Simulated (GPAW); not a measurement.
# ScIn3 (Pm-3m) in GPAW: convergence with convergence criteria

Aim: find how far convergence criteria must go before the results for ScIn3 settle, at PBEsol. This setting moves, with any that are tied to it; all else stays.

Program: GPAW 26.7.0. These are calculated values, not measurements. Logs are shortened: lines on timing, memory, paths and dates and some standing lists are left out, and cuts for length are marked. The log counts tension as positive stress, the text compression.

## (1) The crystal as given

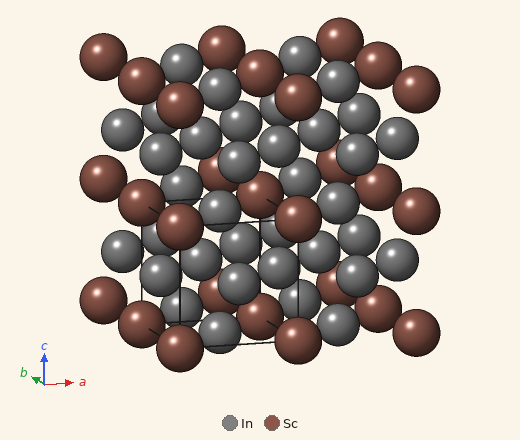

The structure, seen slightly off an axis (indium grey, scandium brown).

## (2) With convergence criteria density=0.001 energy=0.01 eigenstates=0.0001

run.py

```python
from ase.dft.bandgap import bandgap
from ase.io import read, write
from ase.units import GPa
from gpaw import GPAW, PW, setup_paths

setup_paths.insert(0, '.')

atoms = read('POSCAR')

calc = GPAW(mode=PW(600),
            xc='PBEsol',
            kpts={'size': (5, 5, 5), 'gamma': True},
            occupations={'name': 'fermi-dirac', 'width': 0.05},
            nbands=41,
            convergence={'density': 0.001, 'energy': 0.01, 'eigenstates': 0.0001},
            maxiter=100,
            txt='gpaw.txt')
atoms.calc = calc
energy = atoms.get_potential_energy()
forces = atoms.get_forces()
stress = atoms.get_stress()
calc.write('gs.gpw')
write('result.traj', atoms)
print(f'Energy: {energy:.6f} eV')
print('Forces (eV/A):')
print(forces.round(4))
print('Stress (GPa):', (stress / GPa).round(3))
print('Fermi level:', round(calc.get_fermi_level(), 4), 'eV')
print(f'Gap: {bandgap(calc)[0]:.4f} eV, direct: {bandgap(calc, direct=True)[0]:.4f} eV')
```

POSCAR

```
ScIn3
1.0
    4.4600000000      0.0000000000      0.0000000000
    0.0000000000      4.4600000000      0.0000000000
    0.0000000000      0.0000000000      4.4600000000
In Sc
3 1
Direct
    0.5000000000      0.5000000000      0.0000000000
    0.5000000000      0.0000000000      0.5000000000
    0.0000000000      0.5000000000      0.5000000000
    0.0000000000      0.0000000000      0.0000000000
```

Potentials or basis: PAW data sets generated in the run's folder for this functional, pw.

Run with:

```bash
gpaw-setup -f PBEsol In Sc
OMP_NUM_THREADS=1 python run.py
```

Wall time 25 s (1 thread of Arm Neoverse V1, shared host); peak memory 0.19 GiB.

Results:

```yaml
Free_energy: -16.1823 eV
Pressure: -1.0 GPa
Band_gap_on_the_k_mesh: none (metal or under the smearing width)
```

## (3) With convergence criteria default

run.py: that of step 2 with these lines changed.

```diff
@@ -14,3 +14,2 @@
             nbands=41,
-            convergence={'density': 0.001, 'energy': 0.01, 'eigenstates': 0.0001},
             maxiter=100,
```

POSCAR is that of step 2.

Potentials or basis: PAW data sets generated in the run's folder for this functional, pw.

Run with:

```bash
gpaw-setup -f PBEsol In Sc
OMP_NUM_THREADS=1 python run.py
```

Wall time 30 s (1 thread of Arm Neoverse V1, shared host); peak memory 0.19 GiB.

Results (log left out):

```yaml
Free_energy: -16.1823 eV
Pressure: -1.0 GPa
Band_gap_on_the_k_mesh: none (metal or under the smearing width)
```

## (4) With convergence criteria density=1e-05 energy=1e-05

run.py: that of step 3 with these lines changed.

```diff
@@ -14,2 +14,3 @@
             nbands=41,
+            convergence={'density': 1e-05, 'energy': 1e-05},
             maxiter=100,
```

POSCAR is that of step 3.

Run with:

```bash
gpaw-setup -f PBEsol In Sc
OMP_NUM_THREADS=1 python run.py
```

Run time: 32 s. Hardware: 1 thread of Arm Neoverse V1, shared host; peak memory 0.18 GiB.

It converged, with:

```
Free energy            : -16.1823 eV
Pressure               : -1.0 GPa
Band gap on the k mesh : none (metal or under the smearing width)
```

## (5) With convergence criteria density=1e-05 forces=0.0001

run.py: that of step 4 with these lines changed.

```diff
@@ -14,3 +14,3 @@
             nbands=41,
-            convergence={'density': 1e-05, 'energy': 1e-05},
+            convergence={'density': 1e-05, 'forces': 0.0001},
             maxiter=100,
```

POSCAR is that of step 4.

Run with:

```bash
gpaw-setup -f PBEsol In Sc
OMP_NUM_THREADS=1 python run.py
```

Run time: 33 s. Hardware: 1 thread of Arm Neoverse V1, shared host; peak memory 0.18 GiB.

Results (log left out):

| Property | Result |
| --- | --- |
| Free energy | -16.1823 eV |
| Pressure | -1.0 GPa |
| Band gap on the k mesh | none (metal or under the smearing width) |

## (6) With convergence criteria density=1e-06 energy=1e-06 eigenstates=1e-10

run.py: that of step 5 with these lines changed.

```diff
@@ -14,3 +14,3 @@
             nbands=41,
-            convergence={'density': 1e-05, 'forces': 0.0001},
+            convergence={'density': 1e-06, 'energy': 1e-06, 'eigenstates': 1e-10},
             maxiter=100,
```

POSCAR is that of step 5.

Potentials or basis: PAW data sets generated in the run's folder for this functional, pw.

Run with:

```bash
gpaw-setup -f PBEsol In Sc
OMP_NUM_THREADS=1 python run.py
```

gpaw.txt:

```text
__  _  _
 | _ |_)|_||  |
 |__||  | ||/\| - 26.7.0

Input parameters:
  mode=PW(ecut=600.0),
  convergence={'density': 1e-06, 'energy': 1e-06, 'eigenstates': 1e-10},
  kpts=MonkhorstPack(size=(5, 5, 5), gamma=True),
  maxiter=100,
  nbands=41,
  occupations=Occupations(name='fermi-dirac', width=0.05),
  xc=XC(name='PBEsol')

Diagonalizing LCAO Hamiltonian
Converting LCAO to pw mode
    .----------.
   /|          |
  / |          |
 *  |          |
 |In|          |
 |  .----------.
 | /  In      /
 |/     In   /
 Sc---------*

Atoms  # Å, Bohr magnetons
|   | symbol |        x |        y |        z |    initial magnetic moments |
|---|--------|----------|----------|----------|-----------------------------|
| 0 |     In | 2.230000 | 2.230000 | 0.000000 | ( 0.0000,  0.0000,  0.0000) |
| 1 |     In | 2.230000 | 0.000000 | 2.230000 | ( 0.0000,  0.0000,  0.0000) |
| 2 |     In | 0.000000 | 2.230000 | 2.230000 | ( 0.0000,  0.0000,  0.0000) |
| 3 |     Sc | 0.000000 | 0.000000 | 0.000000 | ( 0.0000,  0.0000,  0.0000) |

Unit cell  # Å
| periodic |        x |        y |        z |  lengths |    angles |
|----------|----------|----------|----------|----------|-----------|
|      yes | 4.460000 | 0.000000 | 0.000000 | 4.460000 | 90.000000 |
|      yes | 0.000000 | 4.460000 | 0.000000 | 4.460000 | 90.000000 |
|      yes | 0.000000 | 0.000000 | 4.460000 | 4.460000 | 90.000000 |

Number of symmetries: 48
Symmetry operations  # r_c * U_cc + t_c -> r_c
|    | kind |            matrix            |
|----|------|------------------------------|
|  0 |  E   |  1, 0, 0,  0, 1, 0,  0, 0, 1 |
|  1 |  σ   |  1, 0, 0,  0, 1, 0,  0, 0,-1 |
|  2 |  σ   |  1, 0, 0,  0, 0, 1,  0, 1, 0 |
|  3 |  C4  |  1, 0, 0,  0, 0, 1,  0,-1, 0 |
|  4 |  C4  |  1, 0, 0,  0, 0,-1,  0, 1, 0 |
|  5 |  σ   |  1, 0, 0,  0, 0,-1,  0,-1, 0 |
|  6 |  σ   |  1, 0, 0,  0,-1, 0,  0, 0, 1 |
|  7 |  C2  |  1, 0, 0,  0,-1, 0,  0, 0,-1 |
[... 142 lines left out ...]

density mixing:
  MSR1-Mixer
  Pratt-step length: 0.05
  Maximum mixing coefficient: 0.75
  Old densities: 10
  SVD Regularization: 0.005
  Good broyden scale: 1.0
  Trust region scale: 1.0
  Backstep threshold: 4.0
  History deletion threshold: 6.0
  Fourier metric: weight=20.0, sigma=0.015

occupation numbers:
  Fermi-Dirac:
    width: 0.0500  # eV

poisson solver:
  ecut: 4800.0  # eV

xc functional:
  name: PBEsol with 2 nearest neighbor stencil

convergence criteria:
- Maximum integral of absolute [dens]ity change: 1e-06 electrons / valence electron
- Maximum [total energy] change in last 3 cyles: 1e-06 eV / valence electron
- Maximum integral of absolute [eigenst]ate change: 1e-10 eV^2 / valence electron
maximum number of iterations: 100

SCF iterations
|iter     | |      energy | eigst |  dens |
|---------|-|-------------|-------|-------|
|iter:   1| |  -16.495965 | +0.45 |       |
|iter:   2| |  -16.456485 | -1.47 | -1.44 |
|iter:   3| |  -16.255464 | -1.70 | -1.48 |
|iter:   4| |  -16.177610 | -2.62 | -1.77 |
|iter:   5| |  -16.176489 | -3.80 | -2.09 |
|iter:   6| |  -16.176081 | -3.87 | -2.35 |
|iter:   7| |  -16.176068 | -5.47 | -3.68 |
|iter:   8| |  -16.176069c| -6.50 | -4.09 |
|iter:   9| |  -16.176071c| -7.40 | -4.52 |
|iter:  10| |  -16.176071c| -8.52 | -5.56 |
|iter:  11| |  -16.176071c| -9.52 | -5.94 |
|iter:  12| |  -16.176071c|-10.20c| -6.80c|

Converged in 12 steps
Energy contributions relative to reference atoms: (reference = -500471.923296)

Energy contributions:
  Kinetic:          29.726871
  Coulomb:         -24.614896
  Zero:              0.662384
  External:          0.000000
  Xc:              -21.944194
  Entropy:          -0.012470
  Spinorbit:         0.000000
  ----------------------------
  Free energy:     -16.182306
  Extrapolated:    -16.176071

dipole moment: (-27.033456, -27.033456, -27.033456)  # |e|*Ang

Fermi level: 8.219
Eigenvalues  # (at kpt = [0.000, 0.000, 0.000])
| band index |      eig [eV] | occ [0-2] |
|------------|---------------|-----------|
|          0 |       -41.416 |     2.000 |
|        ... |               |           |
|         17 |        -5.826 |     2.000 |
|         18 |        -5.826 |     2.000 |
|         19 |        -1.693 |     2.000 |
|         20 |         5.696 |     2.000 |
|         21 |         5.696 |     2.000 |
|         22 |         6.266 |     2.000 |
[... 8 lines left out ...]
|         31 |        12.709 |     0.000 |
|         32 |        12.709 |     0.000 |
|        ... |               |           |
|         40 |        22.174 |     0.000 |

No gap
No difference between direct/indirect transitions

Forces  # eV/Ang
|        x |        y |        z |
|----------|----------|----------|
| -0.00000 | -0.00000 |  0.00000 |  # In   0
| -0.00000 |  0.00000 | -0.00000 |  # In   1
|  0.00000 | -0.00000 | -0.00000 |  # In   2
| -0.00000 | -0.00000 | -0.00000 |  # Sc   3

Stress tensor  # eV/Ang^3
|        x |        y |        z |
|----------|----------|----------|
| 0.006418 | 0.000000 | 0.000000 |
| 0.000000 | 0.006418 | 0.000000 |
| 0.000000 | 0.000000 | 0.006418 |

# Writing to gs.gpw (mode='')
```

stdout:

```text
Energy: -16.176071 eV
Forces (eV/A):
[[-0. -0.  0.]
 [-0.  0. -0.]
 [ 0. -0. -0.]
 [-0. -0. -0.]]
Stress (GPa): [1.028 1.028 1.028 0.    0.    0.   ]
Fermi level: 8.2191 eV
Gap: 0.0000 eV, direct: 0.0000 eV
```

It took 37 s on 1 thread of Arm Neoverse V1, shared host; peak memory 0.18 GiB.

Results:

| Item | Value |
| --- | --- |
| Free energy | -16.1823 eV |
| Pressure | -1.0 GPa |
| Band gap on the k mesh | none (metal or under the smearing width) |

## (7) Result

| convergence criteria | energy less the tightest run, at zero smearing (meV/atom) | SCF cycles | CPU time (s) | peak memory (GiB) |
| --- | --- | --- | --- | --- |
| density=0.001 energy=0.01 eigenstates=0.0001 | 0.00 | 7 | 25 | 0.19 |
| default | 0.00 | 9 | 30 | 0.19 |
| density=1e-05 energy=1e-05 | 0.00 | 10 | 32 | 0.18 |
| density=1e-05 forces=0.0001 | 0.00 | 11 | 33 | 0.18 |
| density=1e-06 energy=1e-06 eigenstates=1e-10 | 0.00 | 12 | 37 | 0.18 |

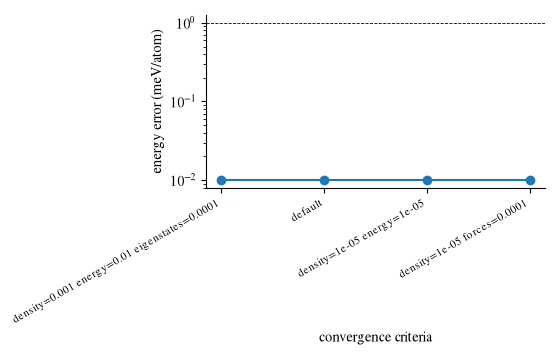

Size of the energy error against the tightest run, which is left out; errors under 0.01 meV/atom are drawn at 0.01, and the dashed line marks 1 meV/atom.

Against the tightest run, the energy stays within 1 meV/atom from density=0.001 energy=0.01 eigenstates=0.0001 on. The tightest run that finished is the yardstick and may itself not be fully converged.
